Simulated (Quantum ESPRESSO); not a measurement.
**Energy of BeS along an even scaling of the cell**

System: BeS (2 atoms in the cell).
Method: Kohn-Sham DFT of a periodic cell, PBEsol, GBRV 1.5 PBEsol, no spin polarisation (Quantum ESPRESSO 7.5).

The 7 runs differ only in the geometry, by an even scaling of the cell at fixed fractional positions. The structure derives from an entry of the Crystallography Open Database.

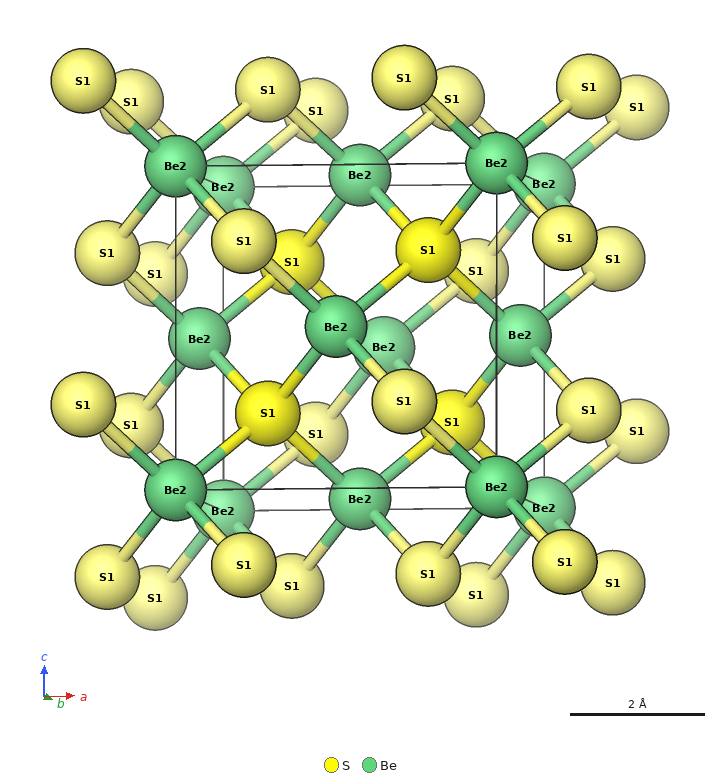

Figure 1. The structure of run 4 (ball-and-stick view of the cell 4 times as large as that of the calculation, set on its symmetry axes, seen at an oblique angle; neighbours outside the cell are drawn fainter; atoms are numbered from 1 in the order of the input).

## Input of run 4
```
&CONTROL
  calculation = 'scf'
  prefix = 'pwscf'
  outdir = './tmp'
  pseudo_dir = './pseudo'
  tstress = .true.
  disk_io = 'nowf'
/
&SYSTEM
  ibrav = 0
  nat = 2
  ntyp = 2
  ecutwfc = 45
  ecutrho = 360
  nbnd = 10
  occupations = 'smearing'
  smearing = 'fd'
  degauss = 0.00367493
/
&ELECTRONS
  conv_thr = 4d-10
  electron_maxstep = 120
  mixing_beta = 0.5
/
ATOMIC_SPECIES
S     32.0600 s_pbesol_v1.4.uspp.F.UPF
Be     9.0122 be_pbesol_v1.4.uspp.F.UPF
CELL_PARAMETERS angstrom
   0.0000000000    2.4250000000    2.4250000000
   2.4250000000    0.0000000000    2.4250000000
   2.4250000000    2.4250000000    0.0000000000
ATOMIC_POSITIONS crystal
S      0.7500000000    0.7500000000    0.7500000000
Be     0.0000000000    0.0000000000    0.0000000000
K_POINTS automatic
9 9 9 0 0 0
```

Command:
```bash
OMP_NUM_THREADS=1 mpirun -n 2 pw.x -nk 2 -in pw.in > pw.out
```

Run 2 differs from it as follows:
```diff
-   0.0000000000    2.4250000000    2.4250000000
-   2.4250000000    0.0000000000    2.4250000000
-   2.4250000000    2.4250000000    0.0000000000
+   0.0000000000    2.3922257121    2.3922257121
+   2.3922257121    0.0000000000    2.3922257121
+   2.3922257121    2.3922257121    0.0000000000
```

## Results, with one run withheld

| run | volume per atom (Å³) | free energy per atom, from the lowest run given (meV) | pressure (GPa) | gap on the mesh (eV) |
| --- | --- | --- | --- | --- |
| 1 | 13.405 | 13.40 | 5.94 | 2.88 |
| 2 | 13.690 | ? | ? | ? |
| 3 | 13.975 | 0.62 | 1.33 | 2.98 |
| 4 | 14.261 | 0.00 | −0.66 | 3.03 |
| 5 | 14.546 | 2.76 | −2.46 | 3.07 |
| 6 | 14.831 | 8.58 | −4.10 | 3.11 |
| 7 | 15.116 | 17.19 | −5.59 | 3.14 |

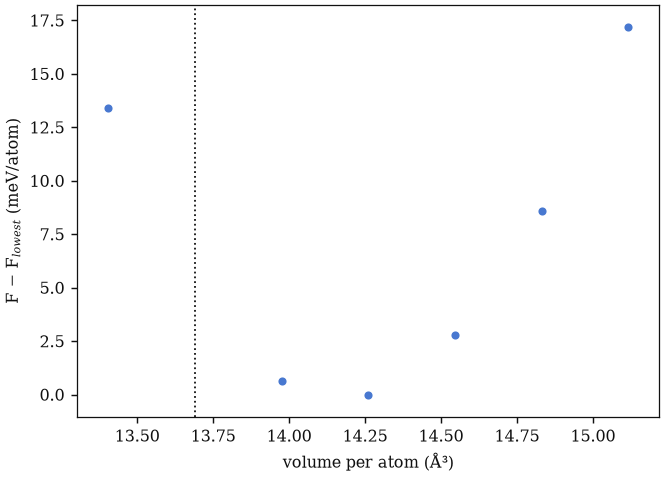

Figure 2. Free energy per atom of the runs given; the dotted line marks run 2.

Estimate the energy of run 2 from the others.

A cubic polynomial in V^(−2/3) (the Birch–Murnaghan form), fitted to the 6 runs given, misses them by under 0.01 meV per atom. With x = V^(−2/3) − 0.16944 Å⁻², it reads F = 0.42267 − 900.18 x + 3.3234e+05 x² − 1.996e+05 x³ (meV per atom). At run 2 it gives 4.96 meV per atom, and the run itself gives 4.96. The slope of the fit gives a pressure −dF/dV of 3.55 GPa there, and the run prints 3.52 GPa. The fit has its minimum at 14.167 Å³ per atom, where V d²F/dV² gives 97.2 GPa: the bulk modulus at this level, since symmetry fixes the shape and the positions. The gap on the mesh goes, without turning, from 2.88 eV in run 1 to 3.14 eV in run 7; run 2 has 2.93 eV. These are gaps of this functional on this mesh, which can miss the band edges; they aren't the measured gap.

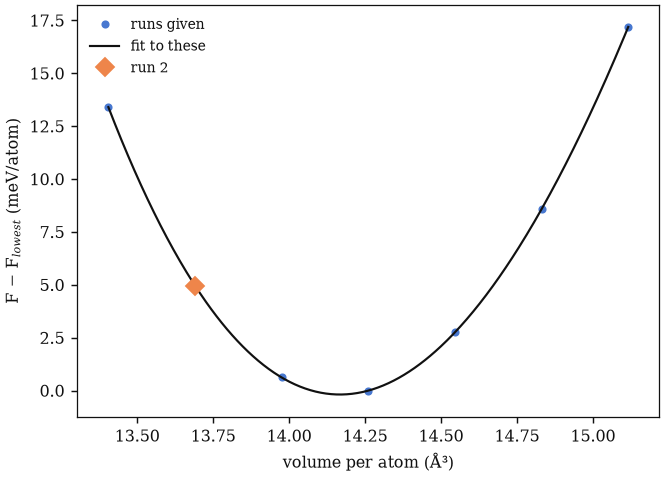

Figure 3. The fit and the withheld run.

## Some lines of the output (run 2)
```
[...]
     unit-cell volume          =     184.7707 (a.u.)^3
     number of k points=    35  Fermi-Dirac smearing, width (Ry)=  0.0037
     total energy              =     -52.27063534 Ry
     total energy              =     -52.27072662 Ry
     total energy              =     -52.27116454 Ry
     total energy              =     -52.27119626 Ry
     total energy              =     -52.27119873 Ry
     total energy              =     -52.27119895 Ry
     the Fermi energy is     7.6859 ev
!    total energy              =     -52.27119895 Ry
     The total energy is F=E-TS. E is the sum of the following terms:
     Computing stress (Cartesian axis) and pressure
          total   stress  (Ry/bohr**3)                   (kbar)     P=       35.23
```

Timing: 7 timed runs behind this (PBEsol single point; inputs of 2 atoms) needed 6.6 to 7.3 s of wall time each (median 6.9 s), on 2 MPI ranks of Intel Xeon Platinum 8259CL (Skylake/Cascade Lake). The hosts were shared with other jobs, which can slow a run.
